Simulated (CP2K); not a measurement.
Run report: Rb2Te, single-point calculation

- system: Rb2Te (Fm-3m, 3 atoms in the cell)
- method: DFT, PBE, Gaussian and plane waves, basis SZV-MOLOPT-SR-GTH, GTH potentials (CP2K 2026.2)

The structure derives from a Materials Project entry. The geometry comes from this level: r2SCAN (a point of a series of volumes). It belongs to a series of runs on one base structure; here: volume +12%.

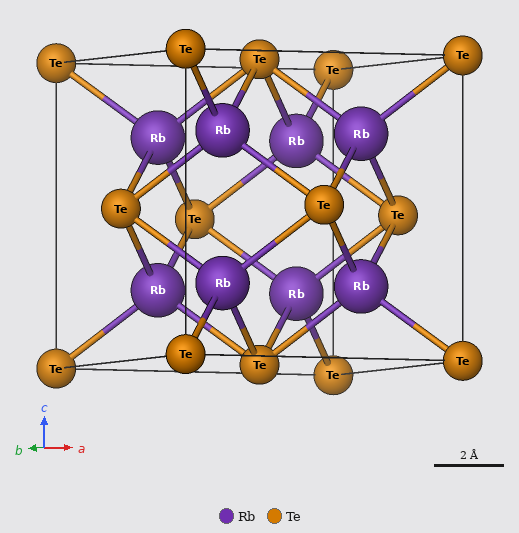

Figure 1. The structure as given in the input (ball-and-stick view of the cell 4 times as large as that of the calculation, set on its symmetry axes, seen at an oblique angle). Near neighbours in the crystal (not all of them lie inside the picture): Rb has 4 Te at 3.85 Å; Te has 8 Rb at 3.85 Å.

Key numbers

```tsv
quantity	value
outcome	converged
space group (tolerance 0.01 Å)	Fm-3m (225)
free energy	−1533.9392 eV
pressure	−0.30 GPa
largest force (length of the vector)	under 0.001 eV/Å
hardware	2 threads of Intel Xeon (Sapphire Rapids), 64 GiB of memory available, shared host
wall time	9.5 s (CPU time 18 s)
peak memory	0.39 GiB
```

Input file
```
&GLOBAL
 PROJECT run
 RUN_TYPE ENERGY_FORCE
 PRINT_LEVEL LOW
&END GLOBAL
&FORCE_EVAL
 METHOD QS
 STRESS_TENSOR ANALYTICAL
 &DFT
  BASIS_SET_FILE_NAME BASIS_MOLOPT
  POTENTIAL_FILE_NAME GTH_POTENTIALS
  &QS
   EXTRAPOLATION USE_GUESS
  &END QS
  &MGRID
   CUTOFF 350
   REL_CUTOFF 50
  &END MGRID
  &XC
   &XC_FUNCTIONAL PBE
   &END XC_FUNCTIONAL
  &END XC
  &KPOINTS
   SCHEME MONKHORST-PACK 5 5 5
   SYMMETRY F
   FULL_GRID F
  &END KPOINTS
  &SCF
   ADDED_MOS 9
   EPS_SCF 1e-6
   MAX_SCF 80
   &DIAGONALIZATION
   &END DIAGONALIZATION
   &MIXING
    METHOD BROYDEN_MIXING
    ALPHA 0.3
   &END MIXING
   &SMEAR
    METHOD FERMI_DIRAC
    ELECTRONIC_TEMPERATURE [K] 232
   &END SMEAR
   &PRINT
    &ITERATION_INFO
    &END ITERATION_INFO
   &END PRINT
  &END SCF
 &END DFT
 &SUBSYS
  &CELL
   A 6.28020064 0.00000000 0.00000000
   B 3.14010032 5.43881330 0.00000000
   C 3.14010032 1.81293777 5.12776235
  &END CELL
  &COORD
   SCALED
   Rb 0.25000000 0.25000000 0.25000000
   Rb 0.75000000 0.75000000 0.75000000
   Te 0.00000000 -0.00000000 -0.00000000
  &END COORD
  &KIND Rb
   BASIS_SET SZV-MOLOPT-SR-GTH
   POTENTIAL GTH-PBE
  &END KIND
  &KIND Te
   BASIS_SET SZV-MOLOPT-SR-GTH
   POTENTIAL GTH-PBE
  &END KIND
 &END SUBSYS
 &PRINT
  &STRESS_TENSOR
  &END STRESS_TENSOR
  &FORCES
  &END FORCES
 &END PRINT
&END FORCE_EVAL
```

Run as:
```bash
cp2k.psmp -i run.inp
```

Output
```
bv9eto

 CP2K| version string:                                       CP2K version 2026.2
 CP2K|            td4 dftd4_v4_2 s_dftd3 mctc-lib tblite sirius libvori libbqb l
 CP2K|            libvdwxc hdf5 trexio greenx
 CP2K| Input file name                                                   run.inp

 GLOBAL| Force Environment number                                              1
 GLOBAL| Cholesky decomposition library                                ScaLAPACK
 GLOBAL| Direct generalized diagonalization requested                          F
 GLOBAL| Matrix multiplication library                                 ScaLAPACK

 GENERATE|  Preliminary Number of Bonds generated:                             0
 GENERATE|  Achieved consistency in connectivity generation.

 *******************************************************************************
 *******************************************************************************
 **                                                                           **
 **     #####                         ##              ##                      **
 **    ##   ##            ##          ##              ##                      **
 **   ##     ##                       ##            ######                    **
 **   ##     ##  ##   ##  ##   #####  ##  ##   ####   ##    #####    #####    **
 **   ##     ##  ##   ##  ##  ##      ## ##   ##      ##   ##   ##  ##   ##   **
 **   ##  ## ##  ##   ##  ##  ##      ####     ###    ##   ######   ######    **
 **    ##  ###   ##   ##  ##  ##      ## ##      ##   ##   ##       ##        **
 **     #######   #####   ##   #####  ##  ##  ####    ##    #####   ##        **
 **           ##                                                    ##        **
 **                                                                           **
 **                                                ... make the atoms dance   **
 **                                                                           **
 **                      J. Chem. Phys. 152, 194103 (2020)                    **
 **                                                                           **
 *******************************************************************************

 *** available. The full set of unoccupied MOs will be used. Use           ***
 *** 'ADDED_MOS -1' to always use all available MOs and to get rid of this ***
 *** warning.                                                              ***

 TOTAL NUMBERS AND MAXIMUM NUMBERS

  Total number of            - Atomic kinds:                                   2
                             - Atoms:                                          3
                             - Shell sets:                                     3
                             - Shells:                                         8
                             - Primitive Cartesian functions:                 19
                             - Cartesian basis functions:                     14
                             - Spherical basis functions:                     14

  Maximum angular momentum of- Orbital basis functions:                        1
                             - Local part of the GTH pseudopotential:          2
                             - Non-local part of the GTH pseudopotential:      4

 SCF PARAMETERS         Density guess:                                    ATOMIC
                        --------------------------------------------------------
                        max_scf:                                              80
                        max_scf_history:                                       0
                        max_diis:                                              4
                        --------------------------------------------------------
                        eps_scf:                                        1.00E-06
                        eps_scf_history:                                0.00E+00
                        eps_diis:                                       1.00E-01
                        eps_eigval:                                     1.00E-05
                        --------------------------------------------------------
                        level_shift [a.u.]:                             0.000000
                        added MOs                                         2    0
                        --------------------------------------------------------
                        Mixing method:                            BROYDEN_MIXING
                                                charge density mixing in g-space
                        --------------------------------------------------------
                        Smear method:                                FERMI_DIRAC
                        Electronic temperature [K]:                        232.0
                        Electronic temperature [a.u.]:                  7.35E-04
                        Accuracy threshold:                             1.00E-10
                        --------------------------------------------------------
                        No outer SCF

 Extrapolation method: initial_guess

 Number of electrons:                                                         24
 Number of occupied orbitals:                                                 12
 Number of molecular orbitals:                                                14

 Number of orbital functions:                                                 14
 Number of independent orbital functions:                                     14

 SCF WAVEFUNCTION OPTIMIZATION

  ------------------------------------------------------------------------------
     1 NoMix/Diag. 0.30E+00    0.4     0.82477619       -56.4006831355 -5.64E+01
     2 Broy./Diag. 0.30E+00    0.7     0.10043529       -55.9758382747  4.25E-01
     3 Broy./Diag. 0.30E+00    0.7     0.26747781       -56.2381981485 -2.62E-01
     4 Broy./Diag. 0.30E+00    0.7     0.08783719       -56.3633800038 -1.25E-01
     5 Broy./Diag. 0.30E+00    0.7     0.06544163       -56.3484391312  1.49E-02
     6 Broy./Diag. 0.30E+00    0.7     0.01135191       -56.3774518916 -2.90E-02
     7 Broy./Diag. 0.30E+00    0.7     0.00171616       -56.3698780161  7.57E-03
     8 Broy./Diag. 0.30E+00    0.7     0.00038816       -56.3704641894 -5.86E-04
     9 Broy./Diag. 0.30E+00    0.7     0.00001529       -56.3710969274 -6.33E-04
    10 Broy./Diag. 0.30E+00    0.7     0.00000934       -56.3712058738 -1.09E-04
    11 Broy./Diag. 0.30E+00    0.7     0.00000097       -56.3712167513 -1.09E-05

  *** SCF run converged in    11 steps ***

  Electronic density on regular grids:        -23.9999999967        0.0000000033
  Core density on regular grids:               23.9999999964       -0.0000000036
  Total charge density on r-space grids:       -0.0000000003
  Total charge density g-space grids:          -0.0000000003

  Overlap energy of the core charge distribution:               0.00000000000000
  Self energy of the core charge distribution:               -110.92557934561832
  Core Hamiltonian energy:                                     24.84928984589216
  Hartree energy:                                              39.11594726864120
  Exchange-correlation energy:                                 -9.41087431957525
  Electronic entropic energy:                                  -0.00000020062434
  Fermi energy:                                                 0.09991727222951

  Total energy:                                               -56.37121675129585
  Total energy (extrapolated to T->0):                        -56.37121665098368

 ENERGY| Total FORCE_EVAL ( QS ) energy [hartree]            -56.371224797362579

 FORCES| Atomic forces [hartree/bohr]
 FORCES|   Atom     x               y               z               |f|
 FORCES|      1  4.07288909E-08  2.35224455E-08  1.66160712E-08   4.98822796E-08
 FORCES|      2 -4.07288493E-08 -2.35224321E-08 -1.66160271E-08   4.98822246E-08
 FORCES|      3 -3.53737279E-15  8.52017885E-17  4.09809987E-15   5.41430403E-15
 FORCES| Sum     3.81267969E-14  1.35347259E-14  4.81735349E-14
 FORCES| Total atomic force                                       6.29089096E-14

 STRESS| Analytical stress tensor [bar]
 STRESS|                        x                   y                   z
 STRESS|      x       -3.02152358017E+03   1.76494830530E+00   1.24800691159E+00
 STRESS|      y        1.76494830530E+00  -3.02356169188E+03   7.20481591008E-01
 STRESS|      z        1.24800691159E+00   7.20481591008E-01  -3.02407107657E+03
 STRESS| 1/3 Trace                                            -3.02305211621E+03
 STRESS| Determinant                                          -2.76271807928E+10

 STRESS| Eigenvectors and eigenvalues of the analytical stress tensor [bar]
 STRESS|                        1                   2                   3
 STRESS| Eigenvalues  -3.02458066124E+03  -3.02458055063E+03  -3.01999513676E+03
 STRESS|      x          -0.557125841607     -0.151428405464      0.816504889534
 STRESS|      y           0.794762836322     -0.382284195983      0.471392434712
 STRESS|      z           0.240754710475      0.911552648792      0.333330073446
```
